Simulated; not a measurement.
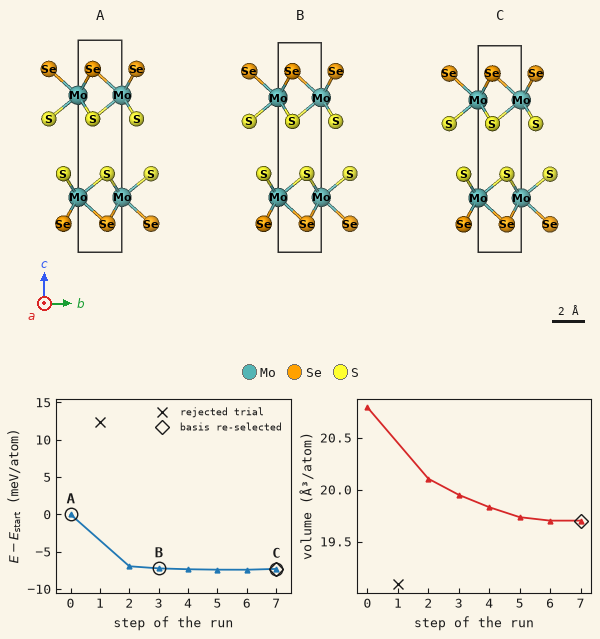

Frames of a relaxation of a crystal of MoSeS (built on the database structure type), marked on the history of the run. A ball-and-stick model of the cell of the calculation, seen along the a axis.

Level of theory: DFT, PBEsol, plane waves, PAW. (plane-wave cutoff 420 eV; k-point mesh 9 × 9 × 2; occupations fermi dirac; smearing width 0.03 eV; no spin polarisation; cell and atoms relaxed; force threshold 0.01 eV/Å; at most 120 steps)

Q: Describe the path.

A: Over 5 accepted moves (7 points after the start) the energy falls by 7.3 meV per atom. Largest force component: 0.16 eV/Å at the start, 0.0025 eV/Å at the end. The pressure goes from −2.98 to 0.01 GPa. The line search rejected the trial step at point 1 of the run, counted from 0. At 1 point the geometry stayed and the basis and grid were re-selected for the new cell (energy shift of 0.1 meV per atom at most each time). The largest moves relative to the cell, 0.094 Å, are those of S atoms. Largest moves by element: S 0.094 Å, Mo 0.050 Å. Se stays in place. The volume changes by −5.2 %, with a = b 3.253 → 3.206 Å (−1.4 %), c 13.617 → 13.281 Å (−2.5 %). Some distances before and after: Mo–S 2.414 → 2.397 Å, Mo–Se 2.526 → 2.512 Å. The space group stays P-3m1 (No. 164). From step 0 to 3: S atoms move most (0.07 Å), volume −4.1 %, energy −7.2 meV per atom. From step 3 to 7: S atoms move most (0.03 Å), volume −1.2 %, energy −0.1 meV per atom.

Limits of the set-up: layers or molecules are held without a dispersion correction, so any spacing between them is unreliable.

Timing: the PBEsol relaxation behind this (6 atoms in its input) took 28 s (wall time) on 2 threads of Arm Neoverse V2, with a peak memory of 0.47 GiB. The command was `dft run input.yaml --threads 2 --pin off --max-ram 2211MiB --backend cpu --events-out ev --progress --plain --runs-dir out`. The host was shared, and the program was a development build.
